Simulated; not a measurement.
Consider GaSi$_{7}$O$_{16}$ (cell with a defect).

Input file:

```
crystal:
  lattice:
    - [-5.0262973975, 5.0262973975, 0.0]
    - [5.0262973975, 5.0262973975, 0.0]
    - [0.0, 0.0, -7.3717410235]
  atoms:
    - { symbol: Ga, position: [0.5, 0.0, 0.5], spin: 0.2 }
    - { symbol: Si, position: [1.0, 0.0, 0.0] }
    - { symbol: Si, position: [1.0, 0.5, 0.5] }
    - { symbol: Si, position: [0.5, 0.5, 0.0] }
    - { symbol: Si, position: [0.75, 0.25, 0.25] }
    - { symbol: Si, position: [0.25, 0.25, 0.75] }
    - { symbol: Si, position: [0.25, 0.75, 0.25] }
    - { symbol: Si, position: [0.75, 0.75, 0.75] }
    - { symbol: O, position: [0.5787606955, 0.1712393045, 0.375], spin: 0.2 }
    - { symbol: O, position: [0.0787606955, 0.1712393045, 0.875] }
    - { symbol: O, position: [0.0787606955, 0.6712393045, 0.375] }
    - { symbol: O, position: [0.5787606955, 0.6712393045, 0.875] }
    - { symbol: O, position: [0.6712393045, 0.4212393045, 0.125] }
    - { symbol: O, position: [0.1712393045, 0.4212393045, 0.625] }
    - { symbol: O, position: [0.1712393045, 0.9212393045, 0.125] }
    - { symbol: O, position: [0.6712393045, 0.9212393045, 0.625], spin: 0.2 }
    - { symbol: O, position: [0.8287606955, 0.0787606955, 0.125] }
    - { symbol: O, position: [0.3287606955, 0.0787606955, 0.625], spin: 0.2 }
    - { symbol: O, position: [0.3287606955, 0.5787606955, 0.125] }
    - { symbol: O, position: [0.8287606955, 0.5787606955, 0.625] }
    - { symbol: O, position: [0.9212393045, 0.3287606955, 0.375] }
    - { symbol: O, position: [0.4212393045, 0.3287606955, 0.875] }
    - { symbol: O, position: [0.4212393045, 0.8287606955, 0.375], spin: 0.2 }
    - { symbol: O, position: [0.9212393045, 0.8287606955, 0.875] }
  host:
    lattice:
      - [-2.5131486988, 2.5131486988, 3.6858705117]
      - [2.5131486988, -2.5131486988, 3.6858705117]
      - [2.5131486988, 2.5131486988, -3.6858705117]
    atoms:
      - { symbol: Si, position: [0.0, 0.0, 0.0] }
      - { symbol: Si, position: [0.75, 0.25, 0.5] }
      - { symbol: O, position: [0.375, 0.217478609, 0.342478609] }
      - { symbol: O, position: [0.967478609, 0.625, 0.842478609] }
      - { symbol: O, position: [0.782521391, 0.125, 0.157521391] }
      - { symbol: O, position: [0.875, 0.032521391, 0.657521391] }
basis:
  ecutwfc: 420
  xc_grid: 2
kpoints:
  mp_grid: { grid: [2, 2, 2], shift: [0.5, 0.5, 0.5] }
hamiltonian:
  xc: pbe
scf:
  occupations: { method: gaussian, width: 0.02 }
  lower_state_search: "off"
output:
  forces: true
  stress: false
  eigenvalues: true
  populations: true
  charged_corrections:
    defect_position: [0.5, 0.0, 0.5]
    epsilon: [[3.8795, 0.0, 0.0], [0.0, 3.8795, 0.0], [0.0, 0.0, 4.0911]]
  write_density: true
  write_potential: true
  elf: true
  volumetric_format: npy
magnetization:
  spin_polarized: true
relax:
  adjacent_minimum: "off"
  f_tol: 0.03
  max_steps: 40
```

Command:

```sh
dft run input.yaml --threads 8 --pin off --max-ram 16384MiB --backend cpu --events-out ev --progress --plain --runs-dir out
```

The fields are those of the run's last geometry, not of the input's.

Spin-polarised.

Method: DFT PBE, scalar-relativistic, plane waves, PAW.

What can the converged valence pseudo-density and electron localisation function tell about the bonding?

Answer. Si–O (1.61 Å): ρ at the midpoint is about 1.3 e/Å³; the ELF peaks at about 0.85 between the atoms; a polar covalent bond.
Ga–O (1.83 Å): ρ is about 0.84 e/Å³ halfway; the ELF peaks at about 0.80 in the valence shell of O, 0.6 Å from its nucleus, and is about 0.40 at the midpoint.

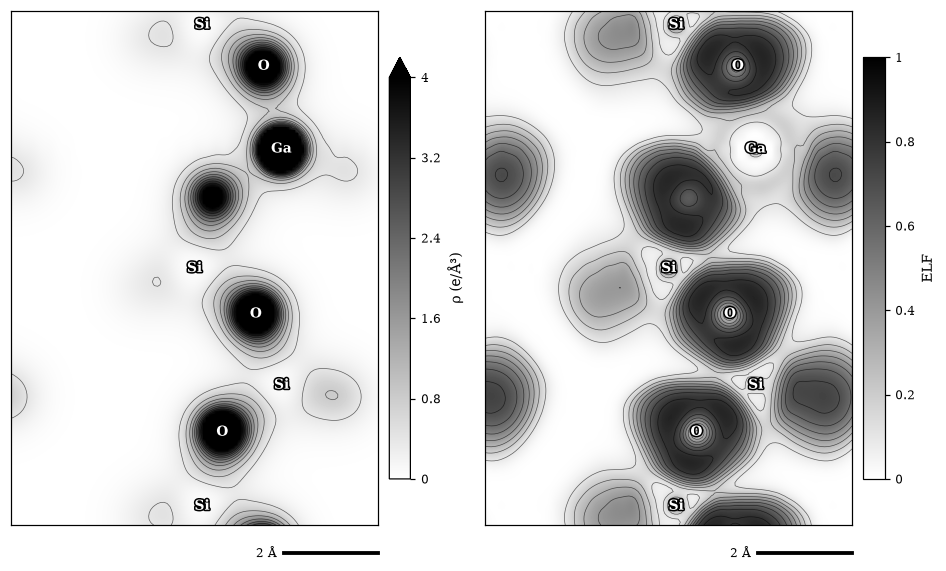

Computed valence pseudo-density and electron localisation function on the (101̄) plane of the calculation cell, in this order. Atoms just off the plane (O, 0.4 Å away) can leave unmarked features too.

In a PAW calculation such maps are meaningful between the atoms, not at the nuclei.

The PBE relaxation behind this (24 atoms in its input) took 22 s of wall time on 8 threads of Arm Neoverse V2, with a peak memory of 0.72 GiB. The machine was shared with other jobs. The program was a development build.
